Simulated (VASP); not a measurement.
# Dielectric calculation, with input and output: GeSe

System: GeSe (Fm-3m, 2 atoms in the cell).
Method: Kohn-Sham DFT of a periodic cell, PBE, VASP PAW PBE potentials, recommended, no spin polarisation (VASP 6.6.1).

The structure derives from a Materials Project entry. It belongs to a series of runs on one base structure; here: grid = ENCUT=650 k=5x5x5 EDIFF=1e-08 PREC=Accurate LREAL=False SIGMA=0.01.

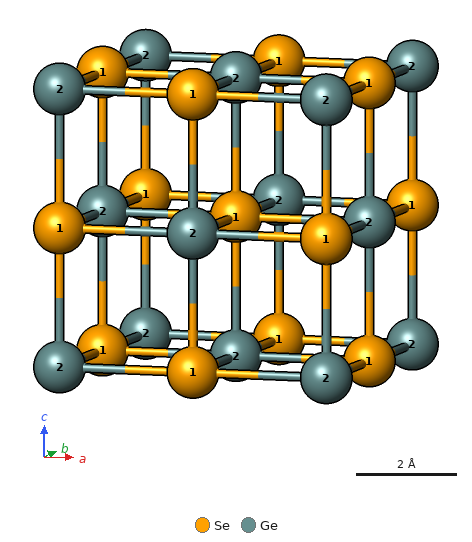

The structure (ball-and-stick view of the cell 4 times as large as that of the calculation, set on its symmetry axes, seen slightly off an axis; atoms are numbered from 1 in the order of the input). Near neighbours in the crystal (not all of them lie inside the picture): Se has 6 Ge at 2.81 Å; Ge has 6 Se at 2.81 Å.

INCAR
```
PREC     = Accurate       # precision mode
ENCUT    = 650            # plane-wave cutoff, eV
EDIFF    = 1E-8           # SCF threshold, eV
ISMEAR   = 0              # smearing method
SIGMA    = 0.01           # smearing width, eV
LREAL    = F              # projectors in reciprocal space
LASPH    = T              # aspherical terms in the spheres
NELM     = 100            # most SCF steps
ALGO     = Normal         # electronic algorithm
ISIF     = 2              # what is computed and relaxed
LWAVE    = F              # write WAVECAR
LCHARG   = F              # write CHGCAR
GGA      = PE             # functional
LEPSILON = T              # dielectric tensor by DFPT
```

KPOINTS
```
Automatic mesh
0
Gamma
  5 5 5
```

POSCAR
```
GeSe
1.0
    0.0000000000      2.8084536552      2.8084536552
    2.8084536552      0.0000000000      2.8084536552
    2.8084536552      2.8084536552      0.0000000000
Se Ge
1 1
Direct
    0.5000000000      0.5000000000      0.5000000000
    0.0000000000      0.0000000000      0.0000000000
```

Command:
```bash
cat potpaw_PBE.64/Se/POTCAR potpaw_PBE.64/Ge_d/POTCAR > POTCAR
mpirun -np 1 vasp_std > vasp.out
```

OSZICAR
```
N       E                     dE             d eps       ncg     rms          rms(c)
DAV:   1     0.133987760692E+03    0.13399E+03   -0.11948E+04   286   0.338E+03
DAV:   2     0.859281280753E+01   -0.12539E+03   -0.12240E+03   286   0.564E+02
DAV:   3    -0.816076643205E+01   -0.16754E+02   -0.16396E+02   382   0.128E+02
DAV:   4    -0.853597272381E+01   -0.37521E+00   -0.37511E+00   304   0.199E+01
DAV:   5    -0.854136663947E+01   -0.53939E-02   -0.53939E-02   370   0.305E+00    0.323E+00
DAV:   6    -0.844905514985E+01    0.92311E-01   -0.25902E-01   406   0.390E+00    0.197E+00
DAV:   7    -0.845017432347E+01   -0.11192E-02   -0.43681E-02   336   0.118E+00    0.898E-01
DAV:   8    -0.845181435308E+01   -0.16400E-02   -0.54603E-03   352   0.102E+00    0.748E-02
DAV:   9    -0.845177253395E+01    0.41819E-04   -0.71589E-04   416   0.391E-01    0.391E-02
DAV:  10    -0.845180254048E+01   -0.30007E-04   -0.80651E-05   280   0.790E-02    0.112E-02
[... 105 further cycles ...]
RMM:   5    -0.682440643258E+01   -0.62280E-01   -0.65115E-03   892   0.669E-01    0.610E-02
RMM:   6    -0.682608870772E+01   -0.16823E-02   -0.38546E-04   972   0.138E-01    0.355E-02
RMM:   7    -0.682931075375E+01   -0.32220E-02   -0.47891E-05   940   0.461E-02    0.614E-03
RMM:   8    -0.683002121260E+01   -0.71046E-03   -0.54341E-06   967   0.139E-02    0.591E-03
RMM:   9    -0.683005476993E+01   -0.33557E-04   -0.87111E-07   964   0.498E-03    0.329E-04
RMM:  10    -0.683007079212E+01   -0.16022E-04   -0.17090E-06  1015   0.101E-03    0.245E-04
RMM:  11    -0.683007712293E+01   -0.63308E-05    0.11836E-07   930   0.454E-04    0.118E-04
RMM:  12    -0.683006962230E+01    0.75006E-05   -0.50235E-08   774   0.205E-04    0.168E-05
RMM:  13    -0.683007034250E+01   -0.72020E-06   -0.60327E-09   461   0.615E-05    0.141E-05
RMM:  14    -0.683007042690E+01   -0.84409E-07   -0.35293E-09   168   0.423E-05    0.188E-06
```

Parts of OUTCAR
```
PREC = Accurate
   ENCUT = 650
   EDIFF = 1E-8
   ISMEAR = 0
   LREAL = F
   LASPH = T
   NELM = 100
   ISIF = 2
   GGA = PE
   LEPSILON = T

 Found     10 irreducible k-points:

 Following reciprocal coordinates:
            Coordinates               Weight
  0.000000  0.000000  0.000000      1.000000
  0.200000  0.000000  0.000000      8.000000
  0.400000  0.000000  0.000000      8.000000
  0.200000  0.200000  0.000000      6.000000
  0.400000  0.200000  0.000000     24.000000
 -0.400000  0.200000  0.000000     24.000000
   k-points           NKPTS =     10   k-points in BZ     NKDIM =     10   number of bands    NBANDS=     14
   number of dos      NEDOS =    301   number of ions     NIONS =      2
   total plane-waves  NPLWV =  46656
   dimension x,y,z NGX =    36 NGY =   36 NGZ =   36
   dimension x,y,z NGXF=    72 NGYF=   72 NGZF=   72
   ions per type =               1   1
   NGX,Y,Z   is equivalent  to a cutoff of  15.07, 15.07, 15.07 a.u.
   NGXF,Y,Z  is equivalent  to a cutoff of  30.14, 30.14, 30.14 a.u.
 SYSTEM =  unknown system
   PREC   = accura    normal or accurate (medium, high low for compatibility)
   ISTART =      0    job   : 0-new  1-cont  2-samecut
   ICHARG =      2    charge: 1-file 2-atom 10-const
   ISPIN  =      1    spin polarized calculation?
   LNONCOLLINEAR =      F non collinear calculations
   LSORBIT =      F    spin-orbit coupling
   LASPH  =      T    aspherical Exc in radial PAW
   ENCUT  =  650.0 eV  47.77 Ry    6.91 a.u.   8.26  8.26  8.26*2*pi/ulx,y,z
   NELM   =    100;   NELMIN=  2; NELMDL= -5     # of ELM steps
   EDIFF  = 0.1E-07   stopping-criterion for ELM
   LREAL  =      F    real-space projection
   EDIFFG = 0.1E-06   stopping-criterion for IOM
   NSW    =      0    number of steps for IOM
   IBRION =     -1    ionic relax: 0-MD 1-quasi-New 2-CG
   NFREE  =      0    steps in history (QN), initial steepest desc. (CG)
   ISIF   =      2    stress and relaxation
   ISYM   =      2    0-nonsym 1-usesym 2-fastsym
   POTIM  = 0.5000    time-step for ionic-motion
   TEBEG  =    0.0;   TEEND  =   0.0 temperature during run
   PSTRESS=    0.0 pullay stress
   NELECT =      20.0000    total number of electrons
   NUPDOWN=      -1.0000    fix difference up-down
   EMIN   =  10.00;   EMAX   =-10.00  energy-range for DOS
   EFERMI =   0.00;   METHOD = LEGACY
   ISMEAR =     0;   SIGMA  =   0.01  broadening in eV -4-tet -1-fermi 0-gaus
   EFERMI_NEDOS =   21; number of points for ismear=-14 and -15
   IALGO  =     38    algorithm
   IMIX   =      4    mixing-type and parameters
     AMIX     =   0.40;   BMIX     =  1.00
     AMIX_MAG =   1.60;   BMIX_MAG =  1.00
  volume/ion in A,a.u.               =      22.15       149.49
  Fermi-wavevector in a.u.,A,eV,Ry     =   1.255859  2.373230 21.458864  1.577182
  Thomas-Fermi vector in A             =   2.389595
   LORBIT       =      0    0 simple, 1 ext, 2 COOP (PROOUT), +10 PAW based schemes
   GGA     = PE    functional components
   LHFCALC =     F    Hartree Fock is set to
   AEXX    =    0.0000 exact exchange contribution
   IVDW    =     0    specifies the selected vdW correction
   LEPSILON=     T    determine dielectric tensor
   LRPA    =     F    only Hartree local field effects (RPA)
 non-spin polarized calculation
 Gauss-broadening in eV      SIGMA  =   0.01
  energy-cutoff  :      650.00
  volume of cell :       44.30
 maximum number of plane-waves:      1687
 NGX is ok and might be reduce to    36
   NGX = 17   NGY = 17   NGZ = 17

--------------------------------------- Ionic step        1  -------------------------------------------

 number of electron      20.0000002 magnetization

 E-fermi :   4.9451     XC(G=0): -10.1525     alpha+bet :-10.1690

 val. band max:        4.8937423931   @ k =  -0.2000   0.2000   0.0000
 cond. band min:       5.9576560088   @ k =  -0.2000   0.2000   0.0000
 fundamental gap:      1.0639136157
 Fermi energy:         4.9450760850

 k-point     1 :       0.0000    0.0000    0.0000
  band No.  band energies     occupation
      1     -19.9177      2.00000
      2     -19.9177      2.00000
      3     -19.9146      2.00000
      4     -19.9146      2.00000
      5     -19.9146      2.00000
      6      -9.6752      2.00000
      7      -0.2449      2.00000
      8       2.9224      2.00000
      9       2.9224      2.00000
     10       2.9224      2.00000
     11       9.3239      0.00000
     12       9.3239      0.00000
     13       9.3239      0.00000
     14      11.2354      0.00000

 k-point     2 :       0.2000    0.0000    0.0000
  band No.  band energies     occupation
      1     -19.9185      2.00000
      2     -19.9185      2.00000
      3     -19.9142      2.00000
      4     -19.9131      2.00000
      5     -19.9131      2.00000
      6      -9.2902      2.00000
      7      -1.8202      2.00000
      8       2.9557      2.00000
      9       2.9557      2.00000
     10       3.8597      2.00000
     11       7.7397      0.00000
     12       7.7397      0.00000
     13       7.7972      0.00000
     14      11.4635      0.00000

 k-point     3 :       0.4000    0.0000    0.0000
  band No.  band energies     occupation
      1     -19.9202      2.00000
      2     -19.9202      2.00000
      3     -19.9137      2.00000
      4     -19.9104      2.00000
      5     -19.9104      2.00000
      6      -8.4134      2.00000
      7      -3.8989      2.00000
      8       3.1169      2.00000
      9       3.1169      2.00000
     10       4.8305      2.00000
     11       5.9932      0.00000
     12       6.1212      0.00000
     13       6.1212      0.00000
     14      13.5106      0.00000

 k-point     4 :       0.2000    0.2000    0.0000
  band No.  band energies     occupation
      1     -19.9206      2.00000
      2     -19.9166      2.00000
      3     -19.9155      2.00000
      4     -19.9122      2.00000
      5     -19.9122      2.00000
      6      -9.1686      2.00000
      7      -1.7140      2.00000
      8       2.1471      2.00000
      9       2.1471      2.00000
     10       4.0241      2.00000
     11       6.6236      0.00000
     12       9.5694      0.00000
     13       9.5962      0.00000
     14       9.5962      0.00000

 k-point     5 :       0.4000    0.2000    0.0000
  band No.  band energies     occupation
      1     -19.9228      2.00000
      2     -19.9174      2.00000
      3     -19.9149      2.00000
      4     -19.9106      2.00000
      5     -19.9097      2.00000
      6      -8.4547      2.00000
      7      -3.0988      2.00000
      8       1.6448      2.00000
      9       1.9262      2.00000
     10       2.7440      2.00000
     11       7.8486      0.00000
     12       8.5015      0.00000
     13       8.8731      0.00000
     14      10.2844      0.00000

 k-point     6 :      -0.4000    0.2000    0.0000
  band No.  band energies     occupation
      1     -19.9221      2.00000
      2     -19.9191      2.00000
      3     -19.9127      2.00000
      4     -19.9108      2.00000
      5     -19.9097      2.00000
      6      -8.0472      2.00000
      7      -3.8821      2.00000
      8       0.7897      2.00000
      9       2.4936      2.00000
     10       3.4958      2.00000
     11       6.9481      0.00000
     12       7.0727      0.00000
     13       9.4890      0.00000
     14      13.1232      0.00000

 [... further k-points ...]

  FORCE on cell =-STRESS in cart. coord.  units (eV):
  Direction    XX          YY          ZZ          XY          YZ          ZX
  --------------------------------------------------------------------------------------
  -------------------------------------------------------------------------------------
  Total        0.4044755      0.4044755      0.4044755     -0.0000000     -0.0000000     -0.0000000
  in kB       14.6275320     14.6275320     14.6275320     -0.0000000     -0.0000000     -0.0000000
  external PRESSURE =      14.6275320 kB  Pullay stress =       0.0000000 kB

 VOLUME and BASIS-vectors are now :
 -----------------------------------------------------------------------------
  energy-cutoff  :      650.00
  volume of cell :       44.30
      direct lattice vectors                 reciprocal lattice vectors
     0.000000000  2.808453655  2.808453655    -0.178033915  0.178033915  0.178033915
     2.808453655  0.000000000  2.808453655     0.178033915 -0.178033915  0.178033915
     2.808453655  2.808453655  0.000000000     0.178033915  0.178033915 -0.178033915

 POSITION                                       TOTAL-FORCE (eV/Angst)
 -----------------------------------------------------------------------------------
      2.80845      2.80845      2.80845         0.000000      0.000000     -0.000000
      0.00000      0.00000      0.00000         0.000000      0.000000      0.000000
 -----------------------------------------------------------------------------------
    total drift:                               -0.000000      0.000000      0.000000

  FREE ENERGIE OF THE ION-ELECTRON SYSTEM (eV)
  ---------------------------------------------------
  free  energy   TOTEN  =        -8.4518037588 eV

  energy  without entropy=       -8.4518037588  energy(sigma->0) =       -8.45180376

 HEAD OF MICROSCOPIC STATIC DIELECTRIC TENSOR (INDEPENDENT PARTICLE, excluding Hartree and local field effects)
 ------------------------------------------------------
          55.228720    -0.000000     0.000000
           0.000000    55.228720     0.000000
          -0.000000     0.000000    55.228720
 ------------------------------------------------------

 Free energy of the ion-electron system (eV)
  ---------------------------------------------------
  ---------------------------------------------------
  free energy    TOTEN  =        -6.83006455 eV

  energy without entropy =       -6.83006455

------------------------ aborting loop because EDIFF is reached ----------------------------------------

--------------------------------------- Ionic step        2  -------------------------------------------

------------------------ aborting loop because EDIFF is reached ----------------------------------------

--------------------------------------- Ionic step        3  -------------------------------------------

 Free energy of the ion-electron system (eV)
  ---------------------------------------------------
  ---------------------------------------------------
  free energy    TOTEN  =        -6.83007043 eV

  energy without entropy =       -6.83007043

------------------------ aborting loop because EDIFF is reached ----------------------------------------

 PIEZOELECTRIC TENSOR FIELD DIRECTION 3  (e Angst)
 -----------------------------------------------------------------------------
     0.07100  0.00000  0.00000           ( -0.00003  0.00000  0.00000)
     0.00000  0.07100  0.00000           (  0.00000 -0.00003  0.00000)
     0.00000  0.00000 -0.07018           (  0.00000  0.00000 -0.00003)

 PIEZOELECTRIC TENSOR FIELD DIRECTION 3  (C/m^2)
 -----------------------------------------------------------------------------
     0.02568  0.00000  0.00000
     0.00000  0.02568  0.00000
     0.00000  0.00000 -0.02538

 MACROSCOPIC STATIC DIELECTRIC TENSOR (including local field effects in DFT)
 ------------------------------------------------------
          53.798937     0.000000    -0.000000
          -0.000000    53.798937    -0.000000
          -0.000000     0.000000    53.798937
 ------------------------------------------------------

 PIEZOELECTRIC TENSOR (including local field effects)  for field in x, y, z        (e  Angst)
          XX          YY          ZZ          XY          YZ          ZX
  --------------------------------------------------------------------------------
  x     0.00000     0.00000     0.00000     0.00000     0.00000     0.00000
  y     0.00000     0.00000     0.00000     0.00000     0.00000     0.00000
  z     0.00000     0.00000     0.00000     0.00000     0.00000     0.00000

 PIEZOELECTRIC TENSOR (including local field effects)  for field in x, y, z        (C/m^2)
          XX          YY          ZZ          XY          YZ          ZX
  --------------------------------------------------------------------------------
  x     0.00000     0.00000     0.00000     0.00000     0.00000     0.00000
  y     0.00000     0.00000     0.00000     0.00000     0.00000     0.00000
  z     0.00000     0.00000     0.00000     0.00000     0.00000     0.00000

 BORN EFFECTIVE CHARGES (including local field effects) (in |e|, cummulative output)
 ---------------------------------------------------------------------------------
 ion    1
    1    -6.73547     0.00000     0.00000
    2     0.00000    -6.73547     0.00000
    3     0.00000     0.00000    -6.73547
 ion    2
    1     6.73547     0.00000     0.00000
    2     0.00000     6.73547     0.00000
    3     0.00000     0.00000     6.73547
```

CONTCAR
```
GeSe
   1.00000000000000
     0.0000000000000000    2.8084536552000001    2.8084536552000001
     2.8084536552000001    0.0000000000000000    2.8084536552000001
     2.8084536552000001    2.8084536552000001    0.0000000000000000
  Se              Ge
     1     1
Direct
     0.5000000000000000    0.5000000000000000    0.5000000000000000
     0.0000000000000000    0.0000000000000000    0.0000000000000000

  0.00000000E+00  0.00000000E+00  0.00000000E+00
  0.00000000E+00  0.00000000E+00  0.00000000E+00
```

Summary

```json
{"quantity": "outcome", "value": "converged"}
{"quantity": "space group (tolerance 0.01 Å)", "value": "Fm-3m (225)"}
{"quantity": "electrons treated", "value": "20"}
{"quantity": "Fermi energy of the self-consistent step", "value": "4.945 eV"}
{"quantity": "gap on the k-point mesh", "value": "1.06 eV"}
{"quantity": "ε∞ (xx, yy, zz)", "value": "53.80, 53.80, 53.80"}
{"quantity": "hardware", "value": "1 thread of Intel Xeon (Emerald Rapids), 192 GiB of memory available, shared host"}
{"quantity": "wall time", "value": "86 s"}
{"quantity": "peak memory", "value": "0.24 GiB"}
```

Notes

Settings chosen away from the usual ones: grid = ENCUT=650 k=5x5x5 EDIFF=1e-08 PREC=Accurate LREAL=False SIGMA=0.01. The settings depart from the standard set-up of this series, which can bear on the numbers.
